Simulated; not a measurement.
K₂Au₃: single-point calculation

System: K₂Au₃ (Immm, 5 atoms in the cell).
Method: DFT PBEsol, scalar-relativistic, plane waves, PAW, no spin polarisation.

The structure derives from a Materials Project entry. It belongs to a series of runs on one base structure; here: as before, with the keys of group disp set back to the reference's. Figures and captions count atoms from 1; the log counts them from 0 in places.

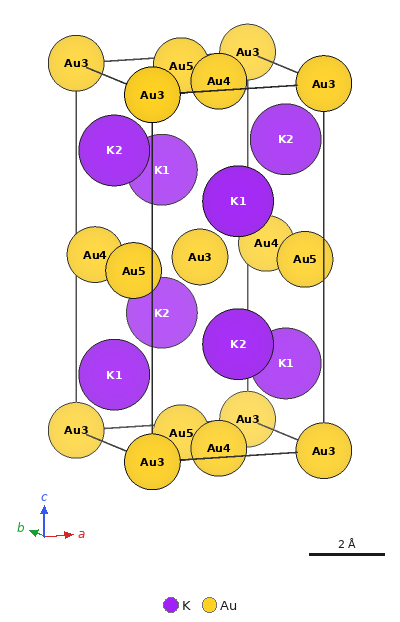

Figure 1. The input geometry (spheres-only view of the cell 2 times as large as that of the calculation, set on its symmetry axes, seen slightly off an axis; atoms are numbered from 1 in the order of the input).

### Input file
```yaml
crystal:
  lattice:
    - [-2.4648110807, 2.7563605173, 4.9723967409]
    - [2.4648110807, -2.7563605173, 4.9723967409]
    - [2.4648110807, 2.7563605173, -4.9723967409]
  atoms:
    - { symbol: K, position: [0.69467842, 0.19467842, 0.5] }
    - { symbol: K, position: [0.30532158, 0.80532158, 0.5] }
    - { symbol: Au, position: [0.0, 0.0, 0.0] }
    - { symbol: Au, position: [0.252999, 0.5, 0.752999] }
    - { symbol: Au, position: [0.747001, 0.5, 0.247001] }
basis:
  ecutwfc: 420
  ecutrho_ratio: 8
  xc_grid: 3
kpoints:
  mp_grid: { grid: [3, 1, 2] }
hamiltonian:
  xc: pbesol
scf:
  occupations: { method: cold, width: 0.0058 }
  max_iter: 65
output:
  forces: true
  stress: true
  eigenvalues: true
```

Run as:
```bash
dft run input.yaml --threads 1 --pin off --max-ram 1331MiB --backend cpu --events-out ev --progress --plain --runs-dir out
```

### What the program printed
```
Warning: crystal.symmetry: narrowed to the stabiliser of the k-point mesh — unitary ops 8 → 2; excluded 6 operations that carry a point of the 3×1×2 mesh (shift [0, 0, 0]) off the mesh (the run samples exactly the mesh kpoints.mp_grid names, as under crystal.symmetry.detect: false, and its converged state has the mesh's symmetry, not the crystal's; ε∞, the Born charges and the force constants of a linear response (`dielectric:` by the response, `phonons.method: dfpt`) are averaged over those of the crystal's operations that the state keeps within a tolerance, where `mesh_tensors`, `unaveraged_element` or `gamma_mean_max_change_ev_ang2` stands beside them; a row that `dielectric.field_direction` solves alone is averaged likewise, with nothing beside; a Γ-centred mesh of equal divisions is mapped onto itself by every operation and keeps the whole group, as does a half-shifted one under kpoints.further_shifts: images)
Engine: dft, x86_64-unknown-linux-gnu
Pseudopotentials: kind: paw
Pseudopotential: K, paw, valence charge 9, recommended cutoff 420 eV (normal), K.paw
Pseudopotential: Au, paw, valence charge 19, recommended cutoff 420 eV (normal), Au.paw
Functional definition: PBEsol
  exchange = pbesol_x
  correlation = pbesol_c
Crystal: 5 atoms, lattice volume = 135.128 Å³
Basis set: ecut = 420 eV, 2657 PW (Γ), exchange–correlation on 180×180×180 points (27 copies of the dense FFT grid, shifted against one another)
Bands: 45, of which v1, the nominal top of the filled ones, is band 38 counted from 1 (37 counted from 0)
Symmetry: 2 space group operations
k-points: 4 of 6
Non-local potential: K, projectors of the file, l = 0: 3, l = 1: 2, l = 2: 2
Non-local potential: Au, projectors of the file, l = 0: 3, l = 1: 2, l = 2: 2, l = 3: 1
PAW form: soft (Blöchl's): semilocal exchange-correlation on the pseudo side does not see the compensation charge
PAW frozen core: K, regenerated for the run's functional, and the local potential with it (the file was generated under x = pbe(κ = 0.804, μ = 0.2195149727645171), c = pbe(β = 0.06672455060314922))
PAW frozen core: Au, regenerated for the run's functional, and the local potential with it (the file was generated under x = pbe(κ = 0.804, μ = 0.2195149727645171), c = pbe(β = 0.06672455060314922))
PAW one-centre angular grid: K, 110 points (default); XC on 64 Gauss nodes
PAW one-centre angular grid: Au, 590 points (default); XC on 64 Gauss nodes
Initial density: superposition of atomic densities (neutral atoms: chi_scale 0, normalization atom), corrected by the library's trained network
Initial wavefunctions: pseudopotential atomic-orbital guess
Functional: x = pbesol(κ = 0.804, μ = 0.12345679012345678), c = pbesol(β = 0.046)
SCF iter   1: F=—  HF=-42054.240978 eV  |F-HF|=—  |Δ(HF+E_count)|=         —  Δρ=6.40e-3  dr2=1.04e-1  ethr=1.77e-3  ⟨swp⟩=8.0  Hψ=738  notcnv=0
preconditioner: auto → Resta (q_TF=auto, 2.473 Å⁻¹)  ε∞=6.2  [insulator: Δε(μ)=0.111 eV  Ē_g=9.628 eV  σ=0.006 eV  W_gap=1.00  n_scr=32 (ndim 8)  ℏωp=21.9 eV  f_vac=0.103  D(μ)=0.00/eV (n_scr^D=0)  ε∞_Penn≈6.2]
SCF iter   2: F=—  HF=-42054.219275 eV  |F-HF|=—  |Δ(HF+E_count)|=   2.17e-2  S|Δr|=    0.00e0  Δρ=3.91e-3  dr2=4.51e-2  ethr=1.39e-4  ⟨swp⟩=2.0  Hψ=231  notcnv=0  defer=11
SCF iter   3: F=—  HF=-42054.205038 eV  |F-HF|=—  |Δ(HF+E_count)|=   1.42e-2  S|Δr|=    0.00e0  Δρ=3.08e-3  dr2=2.26e-2  ethr=6.01e-5  ⟨swp⟩=3.0  Hψ=266  notcnv=0  defer=7
automatic band count: iteration 3 solves 44 bands in place of 45: the levels show a gap, and the empty bands left out lie too high to hold charge; the band table lists the bands solved (type scf.n_extra_bands for more)
SCF iter   4: F=—  HF=-42054.205331 eV  |F-HF|=—  |Δ(HF+E_count)|=   2.92e-4  S|Δr|=    0.00e0  Δρ=1.54e-3  dr2=6.34e-3  ethr=3.02e-5  ⟨swp⟩=7.5  Hψ=430  notcnv=0  defer=7
automatic band count: iteration 4 solves 45 bands in place of 44: the levels no longer show a gap clear of their residuals, so the SCF keeps every band
SCF iter   5: F=—  HF=-42054.204748 eV  |F-HF|=—  |Δ(HF+E_count)|=   5.83e-4  S|Δr|=    0.00e0  Δρ=1.14e-3  dr2=3.43e-3  ethr=8.45e-6  ⟨swp⟩=2.0  Hψ=233  notcnv=0  defer=9
SCF iter   6: F=—  HF=-42054.204387 eV  |F-HF|=—  |Δ(HF+E_count)|=   3.60e-4  S|Δr|=    0.00e0  Δρ=6.61e-4  dr2=1.21e-3  ethr=4.57e-6  ⟨swp⟩=2.0  Hψ=192  notcnv=0  defer=9
SCF iter   7: F=—  HF=-42054.204318 eV  |F-HF|=—  |Δ(HF+E_count)|=   6.94e-5  S|Δr|=    0.00e0  Δρ=8.87e-5  dr2=2.00e-5  ethr=1.62e-6  ⟨swp⟩=2.0  Hψ=193  notcnv=0  defer=9
SCF iter   8: F=—  HF=-42054.204436 eV  |F-HF|=—  |Δ(HF+E_count)|=   1.18e-4  S|Δr|=    0.00e0  Δρ=1.40e-5  dr2=3.88e-7  ethr=2.67e-8  ⟨swp⟩=2.2  Hψ=215  notcnv=0  defer=9
SCF iter   9: F=—  HF=-42054.204437 eV  |F-HF|=—  |Δ(HF+E_count)|=   7.30e-7  S|Δr|=    0.00e0  Δρ=4.94e-5  dr2=6.38e-6  ethr=1.33e-10  ⟨swp⟩=9.8  Hψ=849  notcnv=0
SCF iter  10: F=—  HF=-42054.204437 eV  |F-HF|=—  |Δ(HF+E_count)|=   3.07e-7  S|Δr|=    0.00e0  Δρ=1.55e-5  dr2=6.62e-7  ethr=5.17e-10  ⟨swp⟩=2.0  Hψ=239  notcnv=0
SCF iter  11: F=-42054.204437 eV  HF=-42054.204437 eV  |F-HF|=6.40e-10  |Δ(HF+E_count)|=   3.99e-8  S|Δr|=    0.00e0  Δρ=8.65e-7  dr2=1.78e-9  ethr=1.33e-10  ⟨swp⟩=3.0  Hψ=588  notcnv=0
SCF 1 converged in 11 iterations: F = -42054.204437 eV  dr2 = 1.78e-9
  greatest PAW one-centre occupation: 1.001 electrons in one spin orbital (limit 2), on the Au atom at site 4 (counted from 0), in its partial waves of l = 0
```

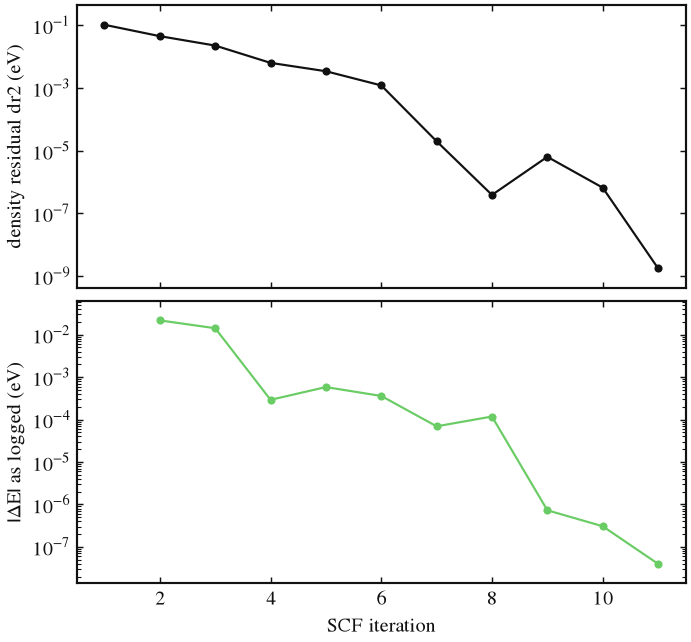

Figure 2. Convergence of the self-consistent field: density residual dr2 and size of the energy change against the SCF iteration. The residual comes down, with one marked jump up, by a factor of about 15, at step 9.

```
SCF converged after 11 iterations
Stability not checked: this state was not tested for a lower state beside it, because cold or Methfessel-Paxton smearing, or corrected tetrahedra, fill the levels in a way that the test cannot read (fill_not_monotonic; see scf.lower_state_search)
Free energy (F): -42054.204437 eV
Harris-Foulkes:  -42054.204437 eV  (|F-HF|=6.40e-10)
Internal energy: -42054.204188 eV  (E = F + TS)
E sigma→0 (E₀):  -42054.204354 eV
Entropy (-TS):   -0.000249 eV (-0.050 meV/atom)
Fermi energy:    10.421925 eV
Step filling:    the computed levels leave a gap of 0.0068 eV = 1.2 smearing widths at the electron count; against every level under it full and every level over it empty, smearing changes F+E_penalty+E_count by +0.047 meV and its σ→0 estimate by +0.130 meV
--- Per-component energies (eV) ---
  E_band       = -1327.077518
  E_kinetic    = 2326.355250
  E_local      = -10026.041062  (includes V_loc(G=0)·N_el)
  E_nonlocal   = 256.684270
  E_hartree    = 4209.507592
  E_xc         = -946.919540
  E_vxc        = -1151.273435  (∫ρ·V_xc dr)
  E_paw        = -30220.853668  (= ΣΔE_a)
  E_vpaw       = -1151.818782  (= ΣTr[D̂ρ^β])
  E_aug_tail   = -0.000178  (compensation charges beyond the density's cutoff)
  E_ewald      = -7654.081058
  E_core_change = 1.144208  (= ΣΔE_core)
  E_smearing   = -0.000249  (= −TS)
  E_closure    = 0.000000  (closes the sum)
  Σ components = -42054.204437   (vs F -42054.204437, Δ=0.00e0)
--- Forces (eV/Å), atoms counted from 1 ---
  atom   1  K     -0.06174949    -0.01601905    -0.06363007
  atom   2  K      0.06174949     0.01601905     0.06363007
  atom   3  Au     0.00000000     0.00000000     0.00000000
  atom   4  Au    -0.08655558     0.28130423     0.03746055
  atom   5  Au     0.08655558    -0.28130423    -0.03746055
  max |Σ_I F_I| component: 0.00e0 eV/Å
--- Stress (GPa, compression-positive) ---
       -0.936939       0.606502      -0.211928
        0.606502       1.312551       0.604615
       -0.211928       0.604615      -1.248661
  P = ⅓ Tr σ = -0.2910 GPa (-2.910 kbar)
--- Band table (eV) ---
  k-point 0: bands = ["-95.2275", "-95.2192", "-95.1308", "-46.7054", "-46.6539", "-46.6365", "-46.6248", "-46.5819", "-46.5794", "-46.5221", "-46.4931", "-46.4743", "-20.8882", "-20.8435", "-4.6264", "-4.5392", "-4.4853", "-4.4169", "-4.3847", "-4.3749", "2.9693", "4.6390", "5.2386", "5.2671", "5.3726", "5.5348", "5.6868", "6.2706", "6.2825", "6.3748", "6.4875", "6.7166", "6.7302", "7.1979", "7.4514", "7.9011", "10.4181", "11.0217", "11.1151", "11.4950", "12.0041", "13.1500", "13.7985", "14.1618", "14.9279"]
  k-point 1: bands = ["-95.2240", "-95.2226", "-95.1309", "-46.6383", "-46.6347", "-46.6209", "-46.6181", "-46.6065", "-46.5868", "-46.5832", "-46.5097", "-46.4744", "-20.8688", "-20.8606", "-4.6558", "-4.6279", "-4.4942", "-4.3910", "-4.3678", "-4.3664", "4.4787", "4.6874", "5.4821", "5.6653", "5.8814", "5.9977", "6.1088", "6.1622", "6.1933", "6.2395", "6.2624", "6.4527", "6.4595", "6.5624", "6.9575", "7.0125", "8.8089", "8.8249", "10.4249", "11.6884", "12.3527", "13.2659", "14.5613", "14.8557", "16.0002"]
  k-point 2: bands = ["-95.2255", "-95.2212", "-95.1308", "-46.6599", "-46.6481", "-46.6339", "-46.6275", "-46.5868", "-46.5816", "-46.5599", "-46.4989", "-46.4754", "-20.8773", "-20.8539", "-4.5971", "-4.5315", "-4.5001", "-4.4431", "-4.4220", "-4.3618", "3.6527", "5.0769", "5.3968", "5.4586", "5.6637", "5.7516", "5.8437", "6.0657", "6.2199", "6.2319", "6.3385", "6.5016", "6.7307", "6.7697", "7.0778", "7.2751", "7.7643", "11.0050", "11.6858", "11.9769", "13.1020", "13.7812", "14.5169", "14.7381", "15.0524"]
  k-point 3: bands = ["-95.2268", "-95.2197", "-95.1309", "-46.7047", "-46.6417", "-46.6271", "-46.6037", "-46.5932", "-46.5833", "-46.5350", "-46.5092", "-46.4739", "-20.8690", "-20.8607", "-4.5871", "-4.5761", "-4.5092", "-4.4540", "-4.4192", "-4.3526", "4.1138", "4.2297", "4.7814", "5.1454", "5.7079", "5.9737", "6.0805", "6.1167", "6.2088", "6.3781", "6.5058", "6.5930", "6.9175", "7.0563", "7.3132", "8.0682", "8.3276", "10.0171", "11.1160", "11.5388", "12.2615", "13.0719", "13.9190", "14.5035", "15.7758"]
```

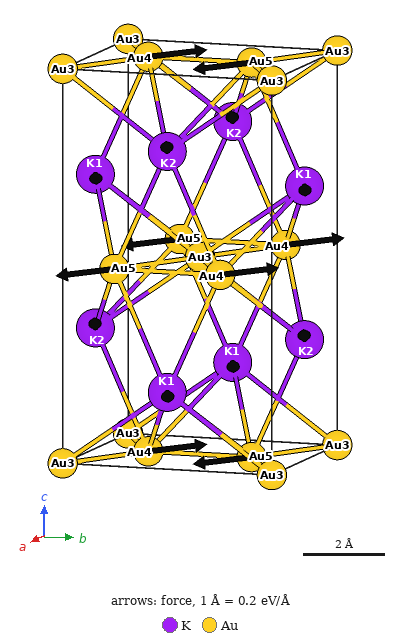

Figure 3. Forces on the atoms as black arrows (ball-and-stick view of the cell 2 times as large as that of the calculation, set on its symmetry axes, seen slightly off an axis; atoms are numbered from 1 in the order of the input). The largest act on Au4, Au5 (0.30 eV/Å); K1, K2 (0.09 eV/Å). 

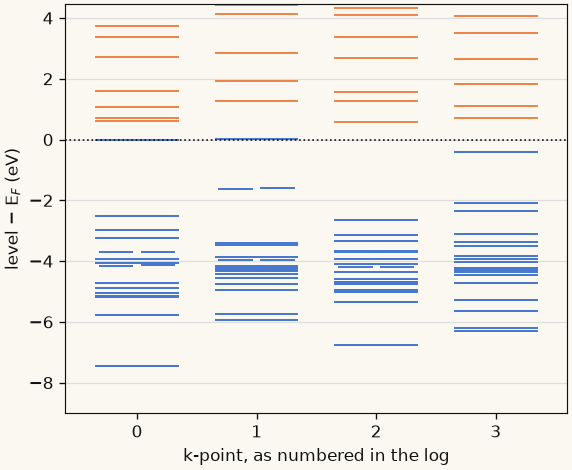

Figure 4. Kohn–Sham levels near the Fermi level (dotted) at the few k-points that the log prints; levels within 0.02 eV of each other stand side by side. The system is metallic on the full mesh.

### Results in brief

```json
{"quantity": "outcome", "value": "converged"}
{"quantity": "space group (tolerance 0.01 Å)", "value": "Immm (71)"}
{"quantity": "electrons treated", "value": "75"}
{"quantity": "free energy", "value": "−42054.2044 eV"}
{"quantity": "Fermi energy", "value": "10.422 eV"}
{"quantity": "gap on the k-point mesh", "value": "none (metallic)"}
{"quantity": "pressure", "value": "−0.29 GPa"}
{"quantity": "largest force (length of the vector)", "value": "0.297 eV/Å"}
{"quantity": "hardware", "value": "1 thread of an x86-64 CPU, shared host"}
{"quantity": "wall time", "value": "16 s (CPU time 11 s; the host was busy)"}
{"quantity": "peak memory", "value": "0.68 GiB"}
```

### Notes

The k-point mesh is coarse (a preliminary or cheap run), so energies and forces are approximate. Warnings of the run: the k-point mesh lowers the symmetry that the run can use. Spin–orbit coupling is left out, which matters for Au.
